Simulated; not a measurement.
Geometry relaxation of Mg24SeO23 (part 3 of 3)

Mg24SeO23 (defect cell, 48 atoms in the cell); DFT PBE, scalar-relativistic, plane waves, PAW, spin-polarised; cutoff 420 eV, 2×2×2 k-mesh, Gaussian smearing of 0.05 eV, collinear spins. The structure derives from a Materials Project entry.

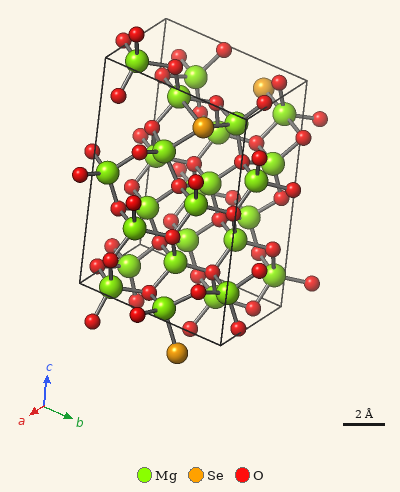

The geometry at step 7 of the log (ball-and-stick view of the cell of the calculation, seen slightly off an axis; bonded neighbours outside the cell are drawn too).

## Output, continued
```
--- Forces (eV/Å), atoms counted from 1 ---
  atom   1  Mg     0.00028205    -0.00008878     0.02043368
  atom   2  Mg     0.00030396    -0.00006555    -0.00388952
  atom   3  Mg     0.00149006    -0.00136843     0.00253678
  atom   4  Mg    -0.00196538     0.00044107     0.00179755
  atom   5  Mg    -0.00133039     0.00052344     0.00356187
  atom   6  Mg    -0.00117604    -0.00038056     0.00065562
  atom   7  Mg    -0.00029038    -0.00089062     0.00013356
  atom   8  Mg     0.00060575     0.00061297     0.00008960
  atom   9  Mg    -0.00106723     0.00072683     0.00363334
  atom  10  Mg    -0.00029769     0.00109810     0.00068553
  atom  11  Mg    -0.00141400     0.00163412     0.00171165
  atom  12  Mg     0.00177992    -0.00061264     0.00265066
  atom  13  Mg    -0.00473635     0.00296040    -0.00760571
  atom  14  Mg     0.00438228    -0.00255448     0.00324669
  atom  15  Mg     0.00061845    -0.00524192    -0.00656585
  atom  16  Mg    -0.00133446     0.00043852     0.00161885
  atom  17  Mg    -0.00054847    -0.00170475    -0.00030356
  atom  18  Mg    -0.00070840    -0.00015438    -0.00026394
  atom  19  Mg     0.00008630     0.00152524    -0.00064507
  atom  20  Mg    -0.00123674    -0.00080918    -0.00061848
  atom  21  Mg     0.00123334     0.00138918    -0.00041697
  atom  22  Mg    -0.00038404     0.00056741    -0.00026442
  atom  23  Mg    -0.00092204     0.00088564     0.00161578
  atom  24  Mg     0.00480081     0.00214288    -0.00652857
  atom  25  Se     0.00327797    -0.00200586    -0.01199871
  atom  26  O      0.00042749    -0.00028766     0.00412288
  atom  27  O      0.00016044     0.00201856    -0.00169882
  atom  28  O     -0.00140072     0.00152964    -0.00248736
  atom  29  O      0.00152035     0.00104540    -0.00097095
  atom  30  O      0.00108098     0.00012931    -0.00089372
  atom  31  O     -0.00122881    -0.00117477    -0.00059498
  atom  32  O      0.00041485     0.00165066    -0.00056562
  atom  33  O     -0.00005382    -0.00173071    -0.00083689
  atom  34  O      0.00044026    -0.00093288    -0.00085436
  atom  35  O     -0.00186878     0.00033607    -0.00244377
  atom  36  O     -0.00163136    -0.00122015    -0.00160844
  atom  37  O     -0.00120828     0.00078293     0.00678814
  atom  38  O     -0.00219193     0.00117076    -0.00443962
  atom  39  O      0.00096532     0.00219059     0.00489737
  atom  40  O      0.00022621    -0.00414789    -0.00393451
  atom  41  O      0.00064857     0.00069007    -0.00006973
  atom  42  O     -0.00000513     0.00002954    -0.00033844
  atom  43  O      0.00000944    -0.00042810     0.00029985
  atom  44  O      0.00038138     0.00014979     0.00025216
  atom  45  O     -0.00030907    -0.00094591    -0.00010429
  atom  46  O     -0.00004088     0.00005654    -0.00044913
  atom  47  O      0.00371628     0.00190395    -0.00416971
  atom  48  O     -0.00151180    -0.00187952     0.00478540
  max |Σ_I F_I| component: 4.42e-5 eV/Å
--- Relaxed structure (7 steps of the walk, 7 accepted, 0 SCFs on fresh bases) ---
  F+E_penalty+E_count = -64755.23177451 eV   max|allowed force component| = 2.043e-2 eV/Å
  atoms:
    - { symbol: Mg, position: [1.058600991861008, 0.8953783110681892, 0.8334516867172808] }
    - { symbol: Mg, position: [0.5015960851436359, 0.33801991513164326, 0.8334521020220006] }
    - { symbol: Mg, position: [0.15050745405372082, 0.4984660449513869, 0.6582072002665379] }
    - { symbol: Mg, position: [0.6707163351253137, 0.9888408891956211, 0.6701009528408157] }
    - { symbol: Mg, position: [0.32232041565030267, 0.16245581788026592, 0.49194278827551663] }
    - { symbol: Mg, position: [0.8326983819198899, 0.6606794831402656, 0.5031382051315538] }
    - { symbol: Mg, position: [0.49658556060287945, 0.8282777466902964, 0.3340867263814101] }
    - { symbol: Mg, position: [0.9959500181745423, 0.32764161283184856, 0.3328147674859586] }
    - { symbol: Mg, position: [0.6638305645859792, 0.5039651676625234, 0.17495884834263772] }
    - { symbol: Mg, position: [0.16300982280974013, 0.9909925995301645, 0.16376388312521575] }
    - { symbol: Mg, position: [0.8340661887767225, 0.1521949669015426, -0.0031980889392880796] }
    - { symbol: Mg, position: [0.3257494796357405, 0.6737102935170227, 0.008694946530499986] }
    - { symbol: Mg, position: [0.5264005510031632, 0.7550723884847873, 0.8334529569674686] }
    - { symbol: Mg, position: [0.09210255212826926, 0.2806167766068388, 0.8334512051320933] }
    - { symbol: Mg, position: [0.7257756718944501, 0.3636734142419201, 0.6368183549407098] }
    - { symbol: Mg, position: [0.26086731218714876, 0.9329881408056189, 0.6587870944026023] }
    - { symbol: Mg, position: [0.9096208446786985, 0.06868154378710262, 0.49289923734564467] }
    - { symbol: Mg, position: [0.4187102774579841, 0.5803690340706976, 0.5020585422540724] }
    - { symbol: Mg, position: [0.08486661940585138, 0.7447881970829832, 0.3391846690068949] }
    - { symbol: Mg, position: [0.5791342857778514, 0.23905515951452858, 0.32771899870859156] }
    - { symbol: Mg, position: [0.25017284509253024, 0.4092332338290102, 0.17400361645337378] }
    - { symbol: Mg, position: [0.7501009024366251, 0.911761429237796, 0.16484317744400886] }
    - { symbol: Mg, position: [0.4355320158215966, 0.10765122609850775, 0.00811742296206866] }
    - { symbol: Mg, position: [0.9224087126330848, 0.5603104722018948, 0.030083126666602927] }
    - { symbol: Se, position: [0.8065480455363706, 0.6408124075173558, 0.8334489660364378] }
    - { symbol: O, position: [0.29164415762375034, 0.1298854879269335, 0.8334522524725524] }
    - { symbol: O, position: [0.9608781214424691, 0.28843273769411937, 0.6529954758734788] }
    - { symbol: O, position: [0.4614332687928543, 0.7985684219294897, 0.6648031434431895] }
    - { symbol: O, position: [0.12829133928128428, 0.9672712568581505, 0.49335096192757516] }
    - { symbol: O, position: [0.6268909483654421, 0.45426012774643043, 0.4912848349572026] }
    - { symbol: O, position: [0.2991112518381251, 0.6297382743989617, 0.33606079606624584] }
    - { symbol: O, position: [0.7965022793145295, 0.1271286834931037, 0.33084157250029117] }
    - { symbol: O, position: [0.46839468131743583, 0.3073737572779024, 0.17355336357126716] }
    - { symbol: O, position: [0.9690566412781836, 0.7964281572937779, 0.1756186928735931] }
    - { symbol: O, position: [0.630084146368654, 0.9672181904580924, 0.0021003260204475738] }
    - { symbol: O, position: [0.14133322536015402, 0.46888847556161883, 0.013906794491578958] }
    - { symbol: O, position: [0.35005653660469715, 0.5359800605220407, 0.8334522641633509] }
    - { symbol: O, position: [0.895938452604542, 0.07733123070597538, 0.8334509793169307] }
    - { symbol: O, position: [0.5290632644089398, 0.19081961673211592, 0.6600016606260357] }
    - { symbol: O, position: [0.06554692828880572, 0.7311580761691363, 0.6609045756234243] }
    - { symbol: O, position: [0.712494145671885, 0.874376559076515, 0.49978106160853025] }
    - { symbol: O, position: [0.21543760482841723, 0.3830553874657947, 0.4984140236497372] }
    - { symbol: O, position: [0.8836505982826153, 0.5462931665472643, 0.33593127974241543] }
    - { symbol: O, position: [0.3811693105509015, 0.0438123740303392, 0.33097050046636733] }
    - { symbol: O, position: [0.046163674042749646, 0.20804659926288924, 0.16712042325532453] }
    - { symbol: O, position: [0.5504727489360849, 0.7180920774478567, 0.16848793754935854] }
    - { symbol: O, position: [0.23809122571816832, 0.9037032435626864, 0.005998654385503205] }
    - { symbol: O, position: [0.7025129179862117, 0.36427191005899445, 0.006900891014891775] }
--- Löwdin populations: 48 sites ---
  site symbol       q [e]    m [muB]
     0     Mg      8.4791    -0.0000
     1     Mg      8.4716    -0.0000
     2     Mg      8.4619    -0.0000
     3     Mg      8.4617     0.0000
     4     Mg      8.4619     0.0000
     5     Mg      8.4615     0.0000
     6     Mg      8.4629     0.0000
     7     Mg      8.4629     0.0000
     8     Mg      8.4619     0.0000
     9     Mg      8.4615     0.0000
    10     Mg      8.4617     0.0000
    11     Mg      8.4619    -0.0000
    12     Mg      8.4923     0.0000
    13     Mg      8.4595    -0.0000
    14     Mg      8.4953     0.0000
    15     Mg      8.4603     0.0000
    16     Mg      8.4594     0.0000
    17     Mg      8.4594     0.0000
    18     Mg      8.4606     0.0000
    19     Mg      8.4606     0.0000
    20     Mg      8.4594     0.0000
    21     Mg      8.4594     0.0000
    22     Mg      8.4603     0.0000
    23     Mg      8.4953     0.0000
    24     Se     17.2756    -0.0000
    25      O      7.3931     0.0000
    26      O      7.4080     0.0000
    27      O      7.4085    -0.0000
    28      O      7.4161    -0.0000
    29      O      7.4035     0.0000
    30      O      7.4030    -0.0000
    31      O      7.4030    -0.0000
    32      O      7.4161    -0.0000
    33      O      7.4035     0.0000
    34      O      7.4085    -0.0000
    35      O      7.4080     0.0000
    36      O      7.3949     0.0000
    37      O      7.4060    -0.0000
    38      O      7.3962     0.0000
    39      O      7.4037    -0.0000
    40      O      7.3999    -0.0000
    41      O      7.4035    -0.0000
    42      O      7.4016    -0.0000
    43      O      7.4016    -0.0000
    44      O      7.3999    -0.0000
    45      O      7.4035    -0.0000
    46      O      7.4037    -0.0000
    47      O      7.3962     0.0000
  spilling = 0.008248 (of n_electrons = 394.000000)
settings of this run that can trade accuracy for cost: output.eigenvalues: false. Do not mix this run's numbers with those of runs without the same settings; the input reference describes each key
```

## Trajectory as extended XYZ (Å, eV, eV/Å), 2 of the 7 frames kept, from step=1 to step=7
```
48
Lattice="-4.9617 2.8646 -4.9829 4.9617 -2.8646 -4.9829 -4.9617 -8.5939 4.9829" Properties=species:S:1:pos:R:3:forces:R:3 step=1 energy=-64747.22568
Mg   -4.9615   -6.6672   -4.9296   -0.1030  -0.0256  -8.8407
Mg   -5.0245   -6.6590    0.0699    0.9337  -0.1831  -0.2996
Mg   -1.6539   -6.6841    0.0108    0.0586  -0.0875  -0.0392
Mg   -1.6539   -6.6841   -4.9721   -0.0021   0.0740  -0.0014
Mg   -3.3078   -3.8195    0.0108    0.0254   0.0310   0.0470
Mg   -3.3078   -3.8195   -4.9721    0.0669   0.0268  -0.0434
Mg    0.0000   -3.8195   -4.9721   -0.0013  -0.0157   0.0136
Mg   -4.9617   -0.9549   -4.9721   -0.0225  -0.0052   0.0156
Mg   -1.6539   -0.9549   -4.9721   -0.0031  -0.1354   0.1197
Mg    3.3078   -3.8195   -4.9721   -0.0159  -0.1101   0.0639
Mg   -3.3078    1.9098   -4.9721   -0.1500   0.2091  -0.0142
Mg    1.6539   -0.9549   -4.9721    0.1479  -0.1777   0.1286
Mg   -3.3815   -7.6316   -2.4438   10.0324  -5.4974   2.3668
Mg   -3.3078   -7.6390    2.5022    0.0527  -0.0100   0.0886
Mg   -4.9104   -4.8309   -2.4721   -0.2018  10.9675   2.5399
Mg    0.0000   -7.6390   -2.4807   -0.0399   0.0666   0.0077
Mg   -6.6156   -1.9098   -2.4807    0.0204  -0.0701   0.0154
Mg   -1.6539   -4.7744   -2.4807    0.0859  -0.0411  -0.0092
Mg    1.6539   -4.7744   -2.4807   -0.0291  -0.0158  -0.0179
Mg   -3.3078   -1.9097   -2.4807   -0.0338   0.0023   0.0240
Mg    0.0000   -1.9098   -2.4807    0.0642   0.0097  -0.0087
Mg    0.0000   -1.9098   -7.4636    0.0150  -0.1210  -0.0094
Mg   -1.6539    0.9549   -2.4807   -0.0289  -0.0186   0.3116
Mg   -1.5963    0.9278   -7.3927   -9.4485  -5.1029   2.1490
Se   -4.9785   -6.6968   -2.9404   -0.9053   0.2870  -0.1820
O    -4.9617   -6.6841    2.0053   -0.0668  -0.0045   0.1760
O    -6.6156   -3.8195   -2.9776    0.2702  -0.1288   0.0258
O    -1.6539   -6.6841   -2.9776   -0.2033  -0.1501   0.0357
O     1.6539   -6.6841   -2.9776    0.0028   0.0094  -0.0547
O    -3.3078   -3.8195   -2.9776    0.0684   0.0287  -0.0195
O     0.0000   -3.8195   -2.9776   -0.0073   0.0034  -0.0001
O    -4.9617   -0.9549   -2.9776    0.0175   0.0246  -0.0171
O    -1.6539   -0.9549   -2.9776   -0.0132   0.0251  -0.0524
O    -1.6539   -0.9549   -7.9604    0.0032  -0.0908   0.1527
O     1.6539   -0.9549   -7.9605    0.0313   0.0093  -0.0226
O     1.6539   -0.9549   -2.9776    0.2056  -0.1755   0.2164
O    -3.2896   -7.6638   -0.5204   -0.3717   0.3423   0.8046
O    -8.2874   -4.7430   -0.4794    0.2011  -0.3788  -0.1553
O    -4.9566   -4.7781   -0.5002   -0.0657   0.1265   0.3335
O     0.0177   -7.6430   -0.5082   -0.1881   0.0952   0.1846
O    -1.6539   -4.7744   -5.4690    0.0206   0.0359   0.0098
O    -1.6539   -4.7744   -0.4861   -0.0171   0.0059  -0.0191
O    -3.3078   -1.9097   -5.4690    0.0289   0.0472  -0.0003
O    -3.3078   -1.9097   -0.4861   -0.0003  -0.0252  -0.0136
O     0.0000   -1.9098   -0.4861    0.0527  -0.0238   0.0123
O     0.0000   -1.9098   -5.4690   -0.0439   0.0485  -0.0417
O     3.3167   -1.9329   -5.4433   -0.0388   0.3287  -0.4353
O    -1.6413    0.9612   -5.4601   -0.4044  -0.2099   0.4494
48
Lattice="-4.9617 2.8646 -4.9829 4.9617 -2.8646 -4.9829 -4.9617 -8.5939 4.9829" Properties=species:S:1:pos:R:3:forces:R:3 step=7 energy=-64755.23178
Mg   -4.9452   -6.6950   -5.5835    0.0003  -0.0001   0.0204
Mg   -4.9469   -6.6940   -0.0307    0.0003  -0.0001  -0.0039
Mg   -1.5394   -6.6533    0.0460    0.0015  -0.0014   0.0025
Mg   -1.7464   -6.6701   -4.9303   -0.0020   0.0004   0.0018
Mg   -3.2341   -3.7697    0.0357   -0.0013   0.0005   0.0036
Mg   -3.3499   -3.8311   -4.9342   -0.0012  -0.0004   0.0007
Mg   -0.0119   -3.8213   -4.9369   -0.0003  -0.0009   0.0001
Mg   -4.9673   -0.9457   -4.9369    0.0006   0.0006   0.0001
Mg   -1.6613   -1.0456   -4.9472   -0.0011   0.0007   0.0036
Mg    3.2956   -3.7792   -4.9342   -0.0003   0.0011   0.0007
Mg   -3.3674    1.9808   -4.9304   -0.0014   0.0016   0.0017
Mg    1.6833   -1.0715   -4.9369    0.0018  -0.0006   0.0027
Mg   -3.0007   -7.8177   -2.2324   -0.0047   0.0030  -0.0076
Mg   -3.2000   -7.7026    2.2958    0.0044  -0.0026   0.0032
Mg   -4.9563   -4.4355   -2.2554    0.0006  -0.0052  -0.0066
Mg    0.0662   -7.5869   -2.6662   -0.0013   0.0004   0.0016
Mg   -6.6181   -1.8269   -2.4187   -0.0005  -0.0017  -0.0003
Mg   -1.6890   -4.7777   -2.4766   -0.0007  -0.0002  -0.0003
Mg    1.5914   -4.8053   -2.4440    0.0001   0.0015  -0.0006
Mg   -3.3134   -1.8422   -2.4440   -0.0012  -0.0008  -0.0006
Mg   -0.0741   -1.9510   -2.4187    0.0012   0.0014  -0.0004
Mg   -0.0158   -1.8797   -7.4595   -0.0004   0.0006  -0.0003
Mg   -1.6671    0.8695   -2.6662   -0.0009   0.0009   0.0016
Mg   -1.9459    0.7787   -7.2383    0.0048   0.0021  -0.0065
Se   -4.9576   -6.6878   -3.0590    0.0033  -0.0020  -0.0120
O    -4.9379   -6.6992    2.0526    0.0004  -0.0003   0.0041
O    -6.5764   -3.6855   -2.9714    0.0002   0.0020  -0.0017
O    -1.6258   -6.6790   -2.9658   -0.0014   0.0015  -0.0025
O     1.7149   -6.6432   -3.0008    0.0015   0.0010  -0.0010
O    -3.2941   -3.7275   -2.9392    0.0011   0.0001  -0.0009
O    -0.0270   -3.8352   -2.9538   -0.0012  -0.0012  -0.0006
O    -4.9627   -0.9257   -2.9538    0.0004   0.0017  -0.0006
O    -1.6601   -1.0302   -3.0008   -0.0001  -0.0017  -0.0008
O    -1.7279   -1.0147   -7.9221    0.0004  -0.0009  -0.0009
O     1.6623   -0.9838   -7.9487   -0.0019   0.0003  -0.0024
O     1.5562   -1.0578   -2.9714   -0.0016  -0.0012  -0.0016
O    -3.2128   -7.6952   -0.2620   -0.0012   0.0008   0.0068
O    -8.1970   -4.8176   -0.6967   -0.0022   0.0012  -0.0044
O    -4.9530   -4.7030   -0.2984    0.0010   0.0022   0.0049
O     0.0234   -7.5865   -0.6767    0.0002  -0.0041  -0.0039
O    -1.6765   -4.7588   -5.4168    0.0006   0.0007  -0.0001
O    -1.6413   -4.7635   -0.4987    0.0000   0.0000  -0.0003
O    -3.3406   -1.9206   -5.4513    0.0000  -0.0004   0.0003
O    -3.3160   -1.8779   -0.4684    0.0004   0.0001   0.0003
O    -0.0260   -1.8999   -0.4340   -0.0003  -0.0009  -0.0001
O    -0.0043   -1.9281   -5.4816    0.0000   0.0001  -0.0004
O     3.2728   -1.9583   -5.6595    0.0037   0.0019  -0.0042
O    -1.7125    0.9096   -5.2813   -0.0015  -0.0019   0.0048
```

## Summary

| quantity | value |
| --- | --- |
| outcome | converged |
| electrons treated | 394 |
| free energy | −64755.2318 eV |
| Fermi energy | 7.565 eV |
| net moment of the cell | 0.00 μB |
| integrated absolute moment | 0.00 μB |
| final volume | 566.59 Å³ |
| largest force (length of the vector) at the end | 0.020 eV/Å |
| hardware | 4 threads of Arm Neoverse N1, 98 GiB of memory available, shared host |
| wall time | 7.3 min (CPU time 29 min) |
| peak memory | 3.5 GiB |

The program warns: some starting moments were not kept.
